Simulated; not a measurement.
**Li$_{3}$Sb: a changed input and its effect**

System: Li$_{3}$Sb (Fm-3m, 4 atoms in the cell).
Method of the first run: DFT PBE, scalar-relativistic, plane waves, PAW, no spin polarisation (unnamed code).

The structure derives from an entry of the Crystallography Open Database. Text and figures count atoms from 1; the logs count them from 0 in places.

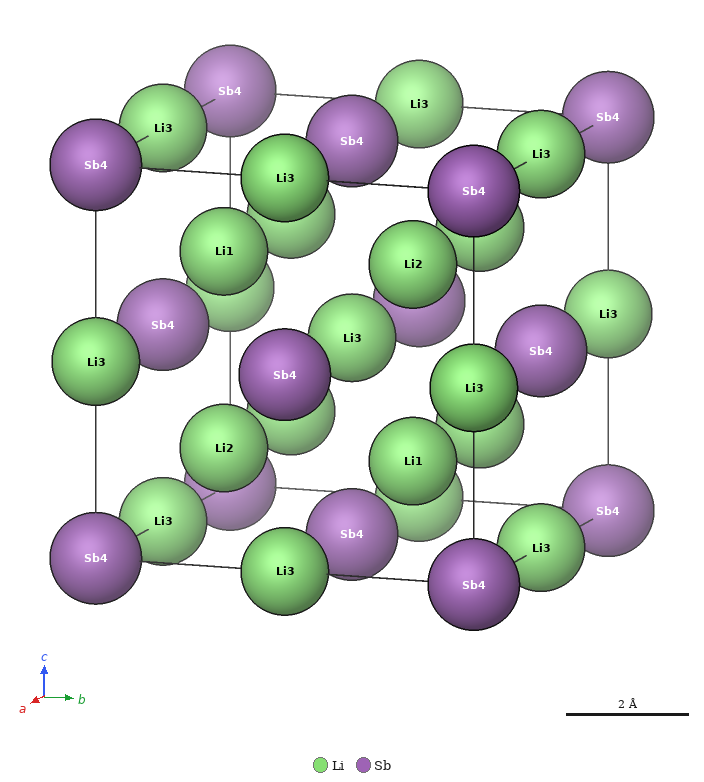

Figure 1. The input geometry (spheres-only view of the cell 4 times as large as that of the calculation, set on its symmetry axes, seen slightly off an axis; atoms are numbered from 1 in the order of the input).

### Input file, the first run
```yaml
crystal:
  lattice:
    - [0.0, 3.3074523757, 3.3074523757]
    - [3.3074523757, 0.0, 3.3074523757]
    - [3.3074523757, 3.3074523757, 0.0]
  atoms:
    - { symbol: Li, position: [0.25, 0.25, 0.25] }
    - { symbol: Li, position: [0.75, 0.75, 0.75] }
    - { symbol: Li, position: [0.5, 0.5, 0.5] }
    - { symbol: Sb, position: [0.0, 0.0, 0.0] }
basis:
  ecutwfc: 420
kpoints:
  mp_grid: { grid: [8, 8, 8] }
hamiltonian:
  xc: pbe
scf:
  occupations: { method: gaussian, width: 0.02 }
output:
  forces: true
  stress: true
  eigenvalues: true
```

Launched with:
```bash
dft run input.yaml --threads 1 --pin off --max-ram 2560MiB --backend cpu --events-out ev --progress --plain --runs-dir out
```

Hardware: 1 thread of Arm Neoverse V1, 24 GiB of memory available, shared host.

### Output, shortened to warnings, some set-up lines, iterations and results (the first run)
```
Basis set: ecut = 420 eV, 1411 PW (Γ), exchange–correlation on 64×64×64 points (8 copies of the dense FFT grid, shifted against one another)
Symmetry: 48 space group operations
k-points: 29 of 512
Initial density: superposition of atomic densities (neutral atoms: chi_scale 0, normalization atom), corrected by the library's trained network
[...]
SCF iter   1: F=—  HF=-7101.120421 eV  |F-HF|=—  |Δ(HF+E_count)|=         —  Δρ=2.42e-3  dr2=9.86e-3  ethr=1.77e-3  ⟨swp⟩=6.2  Hψ=2410  notcnv=0
SCF iter   2: F=—  HF=-7101.116130 eV  |F-HF|=—  |Δ(HF+E_count)|=   4.29e-3  Δρ=7.93e-4  dr2=6.13e-4  ethr=4.11e-5  ⟨swp⟩=2.5  Hψ=922  notcnv=0
SCF iter   3: F=—  HF=-7101.116149 eV  |F-HF|=—  |Δ(HF+E_count)|=   1.83e-5  Δρ=2.45e-4  dr2=3.75e-5  ethr=2.55e-6  ⟨swp⟩=2.0  Hψ=580  notcnv=0
SCF iter   4: F=—  HF=-7101.116207 eV  |F-HF|=—  |Δ(HF+E_count)|=   5.78e-5  Δρ=2.55e-4  dr2=8.32e-5  ethr=1.56e-7  ⟨swp⟩=2.6  Hψ=747  notcnv=0
SCF iter   5: F=—  HF=-7101.116170 eV  |F-HF|=—  |Δ(HF+E_count)|=   3.64e-5  Δρ=6.68e-5  dr2=6.65e-6  ethr=1.56e-7  ⟨swp⟩=2.0  Hψ=725  notcnv=0
SCF iter   6: F=—  HF=-7101.116167 eV  |F-HF|=—  |Δ(HF+E_count)|=   3.02e-6  Δρ=9.47e-6  dr2=1.32e-7  ethr=2.77e-8  ⟨swp⟩=2.0  Hψ=723  notcnv=0
SCF iter   7: F=-7101.116167 eV  HF=-7101.116167 eV  |F-HF|=7.77e-10  |Δ(HF+E_count)|=   6.12e-8  Δρ=6.73e-7  dr2=7.52e-10  ethr=4.17e-10  ⟨swp⟩=5.7  Hψ=1899  notcnv=0
SCF 1 converged in 7 iterations: F = -7101.116167 eV  dr2 = 7.52e-10
SCF converged after 7 iterations
Free energy (F): -7101.116167 eV
Harris-Foulkes:  -7101.116167 eV  (|F-HF|=7.77e-10)
Internal energy: -7101.116167 eV  (E = F + TS)
E sigma→0 (E₀):  -7101.116167 eV
Fermi energy:    5.640837 eV
--- Per-component energies (eV) ---
  E_band       = -458.652690
  E_kinetic    = 273.441499
  E_local      = -2184.251090  (includes V_loc(G=0)·N_el)
  E_nonlocal   = 263.765067
  E_hartree    = 931.594845
  E_xc         = -171.055546
  E_vxc        = -138.458592  (∫ρ·V_xc dr)
  E_paw        = -4640.428932  (= ΣΔE_a)
  E_vpaw       = -536.340717  (= ΣTr[D̂ρ^β])
  E_aug_tail   = 0.000066  (compensation charges beyond the density's cutoff)
  E_ewald      = -1574.182075
  E_smearing   = -0.000000  (= −TS)
  E_closure    = 0.000000  (closes the sum)
  Σ components = -7101.116167   (vs F -7101.116167, Δ=0.00e0)
--- Forces (eV/Å), atoms counted from 1 ---
  atom   1  Li    -0.00000000    -0.00000000     0.00000000
  atom   2  Li    -0.00000000    -0.00000000     0.00000000
  atom   3  Li     0.00000000    -0.00000000     0.00000000
  atom   4  Sb    -0.00000000    -0.00000000    -0.00000000
  max |Σ_I F_I| component: 2.31e-17 eV/Å
--- Stress (GPa, compression-positive) ---
       -0.906492       0.000000       0.000000
        0.000000      -0.906492      -0.000000
        0.000000      -0.000000      -0.906492
  P = ⅓ Tr σ = -0.9065 GPa (-9.065 kbar)
```

For the second run the input was changed thus:
```diff
-    - [0.0, 3.3074523757, 3.3074523757]
-    - [3.3074523757, 0.0, 3.3074523757]
-    - [3.3074523757, 3.3074523757, 0.0]
+    - [0.0, 3.2750242837, 3.2750242837]
+    - [3.2750242837, 0.0, 3.2750242837]
+    - [3.2750242837, 3.2750242837, 0.0]
+  pseudopotentials: { kind: paw, source: jth }
```

How does the second run compare with the first run?

The total energies belong to different models, so their difference says nothing on which is more stable or more accurate. The pressure goes from −0.91 to 0.06 GPa. The volume per atom goes from 18.09 to 17.56 Å³. The number of SCF iterations is the same. The plane waves at Γ go from 1411 to 1363.

### Output, shortened to warnings, some set-up lines, iterations and results (the second run)
```
Warning: basis.ecutwfc = 420 eV is below the records' recommended 1950 eV, and the density's cutoff is lower with it unless basis.ecutrho_ratio is high enough to keep the records' density cutoff: compare with a run at a higher cutoff
Warning: [file] the checks of this Li dataset prove no rule for summing its radial tables, as where they were carried onto another mesh than they were made on, and Gregory's rule is taken, under which a leading mesh point left out moves its sums only by what lay on the interval it spanned. That does not make them correct, and they differ from Quantum ESPRESSO's on this file; a re-export a …
Warning: [file] the checks of this Sb dataset prove no rule for summing its radial tables, as where they were carried onto another mesh than they were made on, and Gregory's rule is taken, under which a leading mesh point left out moves its sums only by what lay on the interval it spanned. That does not make them correct, and they differ from Quantum ESPRESSO's on this file; a re-export a …
Basis set: ecut = 420 eV, 1363 PW (Γ), exchange–correlation on 64×64×64 points (8 copies of the dense FFT grid, shifted against one another)
Symmetry: 48 space group operations
k-points: 29 of 512
Initial density: superposition of atomic densities (chi_scale 0.1, normalization cell, long waves kept (reshape's long-wave potential 0.00 eV rms))
[...]
SCF iter   1: F=—  HF=-7091.673531 eV  |F-HF|=—  |Δ(HF+E_count)|=         —  Δρ=2.13e-2  dr2=4.66e-1  ethr=3.10e-3  ⟨swp⟩=5.0  Hψ=2650  notcnv=0
SCF iter   2: F=—  HF=-7090.770921 eV  |F-HF|=—  |Δ(HF+E_count)|=   9.03e-1  Δρ=9.39e-3  dr2=4.34e-2  ethr=1.94e-3  ⟨swp⟩=2.0  Hψ=1160  notcnv=0
SCF iter   3: F=—  HF=-7090.597672 eV  |F-HF|=—  |Δ(HF+E_count)|=   1.73e-1  Δρ=5.59e-3  dr2=3.52e-2  ethr=1.81e-4  ⟨swp⟩=3.0  Hψ=996  notcnv=0
SCF iter   4: F=—  HF=-7090.580539 eV  |F-HF|=—  |Δ(HF+E_count)|=   1.71e-2  Δρ=1.64e-3  dr2=6.08e-4  ethr=1.47e-4  ⟨swp⟩=2.1  Hψ=843  notcnv=0
SCF iter   5: F=—  HF=-7090.580264 eV  |F-HF|=—  |Δ(HF+E_count)|=   2.75e-4  Δρ=1.20e-4  dr2=5.39e-6  ethr=2.53e-6  ⟨swp⟩=1.9  Hψ=888  notcnv=0
SCF iter   6: F=—  HF=-7090.580233 eV  |F-HF|=—  |Δ(HF+E_count)|=   3.07e-5  Δρ=1.09e-5  dr2=4.73e-8  ethr=4.17e-10  ⟨swp⟩=5.4  Hψ=2554  notcnv=0
SCF iter   7: F=-7090.580233 eV  HF=-7090.580233 eV  |F-HF|=7.00e-11  |Δ(HF+E_count)|=   3.57e-8  Δρ=6.74e-7  dr2=3.20e-10  ethr=1.97e-10  ⟨swp⟩=2.0  Hψ=1506  notcnv=0
SCF 1 converged in 7 iterations: F = -7090.580233 eV  dr2 = 3.20e-10
SCF converged after 7 iterations
Free energy (F): -7090.580233 eV
Harris-Foulkes:  -7090.580233 eV  (|F-HF|=7.00e-11)
Internal energy: -7090.580233 eV  (E = F + TS)
E sigma→0 (E₀):  -7090.580233 eV
Fermi energy:    6.006151 eV
--- Per-component energies (eV) ---
  E_band       = -450.466299
  E_kinetic    = 239.129779
  E_local      = -2342.250030  (includes V_loc(G=0)·N_el)
  E_nonlocal   = 478.945578
  E_hartree    = 848.575533
  E_xc         = -117.302124
  E_vxc        = -141.264748  (∫ρ·V_xc dr)
  E_paw        = -4607.910741  (= ΣΔE_a)
  E_vpaw       = -382.178674  (= ΣTr[D̂ρ^β])
  E_aug_tail   = 0.000821  (compensation charges beyond the density's cutoff)
  E_ewald      = -1589.769050
  E_smearing   = -0.000000  (= −TS)
  E_closure    = 0.000000  (closes the sum)
  Σ components = -7090.580233   (vs F -7090.580233, Δ=0.00e0)
--- Forces (eV/Å), atoms counted from 1 ---
  atom   1  Li     0.00000000    -0.00000000    -0.00000000
  atom   2  Li     0.00000000    -0.00000000     0.00000000
  atom   3  Li     0.00000000    -0.00000000     0.00000000
  atom   4  Sb    -0.00000000     0.00000000    -0.00000000
  max |Σ_I F_I| component: 1.97e-17 eV/Å
--- Stress (GPa, compression-positive) ---
        0.063856      -0.000000      -0.000000
       -0.000000       0.063856       0.000000
        0.000000       0.000000       0.063856
  P = ⅓ Tr σ = 0.0639 GPa (0.639 kbar)
```

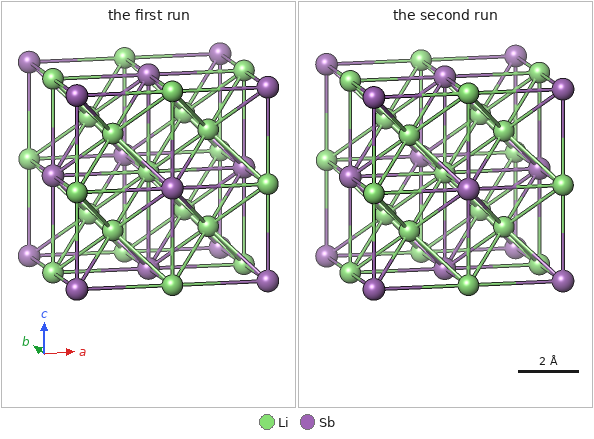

Figure 2. The two input geometries at one scale (ball-and-stick view of the cell 4 times as large as that of the calculation, set on its symmetry axes, seen slightly off an axis). The atoms keep their places relative to the cell (all moves are under 0.005 Å). The volume changes by −2.9 %, with a = b = c 6.615 → 6.550 Å (−1.0 %). Among the contacts that change: Li–Sb 3.307 → 3.275 Å, Li–Li 2.864 → 2.836 Å, Li–Sb 2.864 → 2.836 Å.

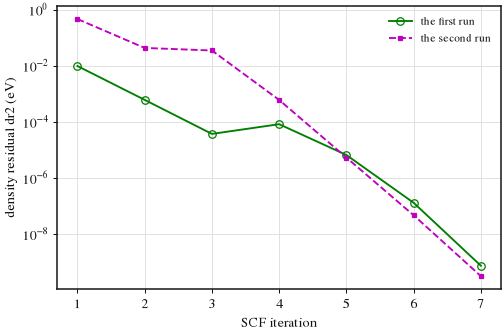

Figure 3. Convergence of the two runs: density residual dr2 against the SCF iteration. The first run takes 7 iterations in all, and the second run takes 7.

### The two runs side by side

| quantity | the first run | the second run |
| --- | --- | --- |
| outcome | converged | converged |
| free energy per atom (eV) | −1775.2790 | −1772.6451 |
| gap on the mesh (eV) | 0.70 | 0.72 |
| pressure (GPa) | −0.91 | 0.06 |
| volume per atom (Å³) | 18.09 | 17.56 |
| largest force (eV/Å) | 0.000 | 0.000 |
| SCF iterations | 7 | 7 |
| irreducible k-points | 29 | 29 |
| plane waves at Γ | 1411 | 1363 |
| wall time (shared host) | 2.4 s | 2.3 s |

For the second run: These settings are looser than, or depart from, a standard set-up, so the numbers are not reference values for this system. Warnings: the cutoff is below the recommended one.
